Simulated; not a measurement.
Run report: Ba, single-point calculation

The run: single-point calculation of Ba (P6/mmm, 1 atom in the cell). Method and program: DFT LDA, scalar-relativistic, plane waves, PAW, no spin polarisation.

The structure derives from a Materials Project entry. It belongs to a series of runs on one base structure; here: strain +0.080 along x and y, +0.080 along z, atoms carried along. Figures and captions count atoms from 1; the log counts them from 0 in places.

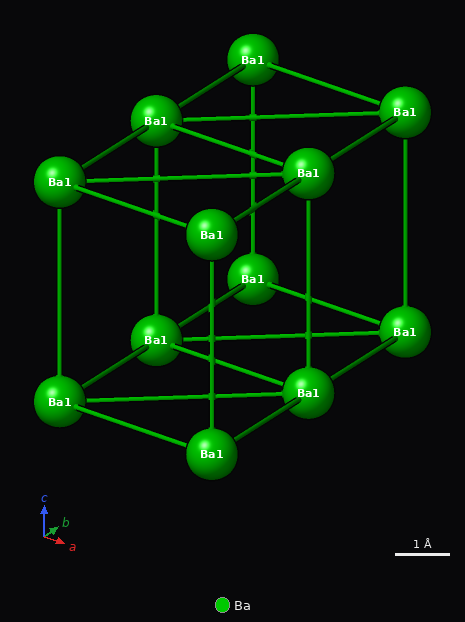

**Figure 1.** The structure as given in the input (ball-and-stick view of the cell of the calculation, repeated 1 × 2 × 1, seen slightly off an axis; atoms are numbered from 1 in the order of the input).

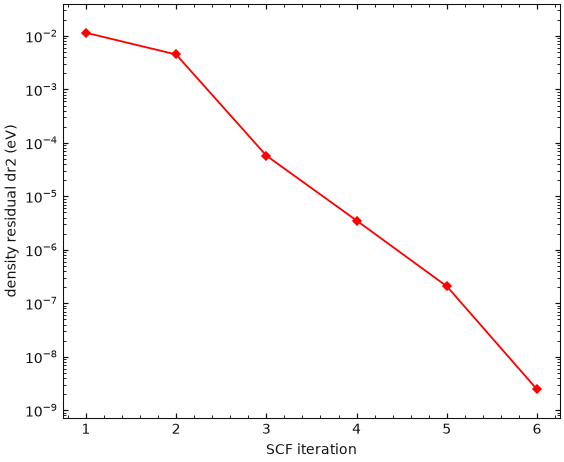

**Figure 2.** Convergence of the self-consistent field: density residual dr2 against the SCF iteration. The residual falls at every step.

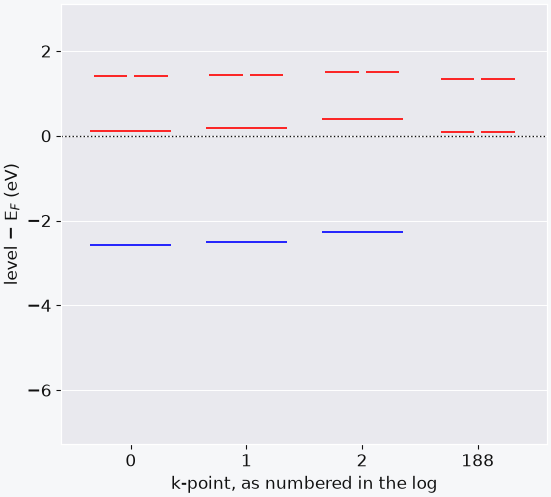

**Figure 3.** Kohn–Sham levels near the Fermi level (dotted) at the few k-points that the log prints; levels within 0.02 eV of each other stand side by side. The system is metallic on the full mesh.

These pictures come from the run below.

Input file:
```yaml
crystal:
  lattice:
    - [4.6565427937, 0.0, 0.0]
    - [-2.3282713969, 4.0326843532, 0.0]
    - [0.0, 0.0, 4.226486364]
  atoms:
    - { symbol: Ba, position: [0.0, 0.0, 0.0] }
basis:
  ecutwfc: 420
kpoints:
  mp_grid: { grid: [15, 15, 12] }
hamiltonian:
  xc: lda
scf:
  occupations: { method: gaussian, width: 0.15 }
output:
  forces: true
  stress: true
  eigenvalues: true
```

Log:
```
Engine: dft, aarch64-unknown-linux-gnu
Pseudopotentials: kind: paw
Pseudopotential: Ba, paw, valence charge 10, recommended cutoff 420 eV (normal), Ba.paw
Functional definition: SPW92
  exchange = slater_x
  correlation = pw_c
Crystal: 1 atoms, lattice volume = 79.367 Å³
Basis set: ecut = 420 eV, 1545 PW (Γ)
Bands: 9, of which v1, the nominal top of the filled ones, is band 5 counted from 1 (4 counted from 0)
Symmetry: 24 space group operations
Space group: P6/mmm (ITA 191), of the structure as read, at distance tolerance 4.3e-5 Å
k-points: 189 of 2700
Non-local potential: Ba, projectors of the file, l = 0: 3, l = 1: 2, l = 2: 2, l = 3: 2
PAW form: soft (Blöchl's): semilocal exchange-correlation on the pseudo side does not see the compensation charge
PAW frozen core: Ba, regenerated for the run's functional, and the local potential with it (the file was generated under x = pbe(κ = 0.804, μ = 0.2195149727645171), c = pbe(β = 0.06672455060314922))
PAW one-centre angular grid: Ba, 194 points (default); XC on 64 Gauss nodes
Initial density: superposition of atomic densities (neutral atoms: chi_scale 0, normalization atom), corrected by the library's trained network
Initial wavefunctions: pseudopotential atomic-orbital guess
Functional: x = slater, c = lda
SCF iter   1: F=—  HF=-5779.193781 eV  |F-HF|=—  |Δ(HF+E_count)|=         —  Δρ=3.29e-3  dr2=1.15e-2  ethr=1.77e-3  ⟨swp⟩=7.8  Hψ=16746  notcnv=0
preconditioner: auto → none  [metal: Δε(μ)=0.008 eV  Ē_g=2.276 eV  σ=0.150 eV  W_gap=0.03  n_scr=8 (ndim 8)  ℏωp=5.9 eV  f_vac=0.000  D(μ)=1.21/eV (n_scr^D=8)  sad-step TF]
SCF iter   2: F=—  HF=-5779.192257 eV  |F-HF|=—  |Δ(HF+E_count)|=   1.52e-3  Δρ=1.86e-3  dr2=4.51e-3  ethr=1.15e-4  ⟨swp⟩=1.0  Hψ=3230  notcnv=0
SCF iter   3: F=—  HF=-5779.191500 eV  |F-HF|=—  |Δ(HF+E_count)|=   7.57e-4  Δρ=2.37e-4  dr2=5.79e-5  ethr=4.51e-5  ⟨swp⟩=2.0  Hψ=2586  notcnv=0
SCF iter   4: F=—  HF=-5779.191486 eV  |F-HF|=—  |Δ(HF+E_count)|=   1.40e-5  Δρ=6.03e-5  dr2=3.53e-6  ethr=5.79e-7  ⟨swp⟩=2.0  Hψ=2680  notcnv=0
SCF iter   5: F=—  HF=-5779.191487 eV  |F-HF|=—  |Δ(HF+E_count)|=   3.64e-7  Δρ=1.04e-5  dr2=2.08e-7  ethr=3.53e-8  ⟨swp⟩=1.8  Hψ=2174  notcnv=0
SCF iter   6: F=-5779.191487 eV  HF=-5779.191487 eV  |F-HF|=1.77e-10  |Δ(HF+E_count)|=   3.10e-9  Δρ=1.62e-6  dr2=2.45e-9  ethr=1.00e-9  ⟨swp⟩=6.1  Hψ=10281  notcnv=0
SCF 1 converged in 6 iterations: F = -5779.191487 eV  dr2 = 2.45e-9
  greatest PAW one-centre occupation: 0.959 electrons in one spin orbital (limit 2), on the Ba atom at site 0 (counted from 0), in its partial waves of l = 0
SCF converged after 6 iterations
Free energy (F): -5779.191487 eV
Harris-Foulkes:  -5779.191487 eV  (|F-HF|=1.77e-10)
Internal energy: -5779.177329 eV  (E = F + TS)
E sigma→0 (E₀):  -5779.184408 eV
Entropy (-TS):   -0.014158 eV (-14.158 meV/atom)
Fermi energy:    4.067447 eV
--- Per-component energies (eV) ---
  E_band       = -106.977445
  E_kinetic    = 164.959595
  E_local      = -445.912690  (includes V_loc(G=0)·N_el)
  E_nonlocal   = 59.963785
  E_hartree    = 142.368430
  E_xc         = -164.047661
  E_vxc        = -132.164020  (∫ρ·V_xc dr)
  E_paw        = -5057.598365  (= ΣΔE_a)
  E_vpaw       = -38.560785  (= ΣTr[D̂ρ^β])
  E_aug_tail   = -0.000002  (compensation charges beyond the density's cutoff)
  E_ewald      = -479.192937
  E_core_change = 0.282516  (= ΣΔE_core)
  E_smearing   = -0.014158  (= −TS)
  E_closure    = 0.000000  (closes the sum)
  Σ components = -5779.191487   (vs F -5779.191487, Δ=0.00e0)
--- Forces (eV/Å), atoms counted from 1 ---
  atom   1  Ba     0.00000000     0.00000000     0.00000000
  max |Σ_I F_I| component: 2.05e-33 eV/Å
--- Stress (GPa, compression-positive) ---
       -2.259617      -0.000000       0.000000
       -0.000000      -2.259617       0.000000
        0.000000       0.000000      -1.610784
  P = ⅓ Tr σ = -2.0433 GPa (-20.433 kbar)
--- Band table (eV; the first three rows and the last of 189) ---
  k-point 0: bands = ["-25.4063", "-10.3696", "-10.3696", "-10.2986", "1.4862", "4.1772", "5.4873", "5.4873", "7.8686"]
  k-point 1: bands = ["-25.4046", "-10.3672", "-10.3672", "-10.3264", "1.5683", "4.2533", "5.5120", "5.5120", "7.6608"]
  k-point 2: bands = ["-25.3999", "-10.4012", "-10.3606", "-10.3606", "1.7995", "4.4566", "5.5822", "5.5822", "7.2358"]
  k-point 188: bands = ["-25.3643", "-10.6477", "-10.4867", "-10.4867", "4.1632", "4.1632", "5.3965", "5.3965", "7.5780"]
```

Key numbers:

- outcome: converged
- space group (tolerance 0.01 Å): P6/mmm (191)
- electrons treated: 10
- free energy: −5779.1915 eV
- Fermi energy: 4.067 eV
- gap on the k-point mesh: none (metallic)
- pressure: −2.04 GPa
- largest force (length of the vector): under 0.001 eV/Å
- hardware: 1 thread of an Arm (aarch64) CPU, shared host
- wall time: 9.1 s
- peak memory: 0.39 GiB
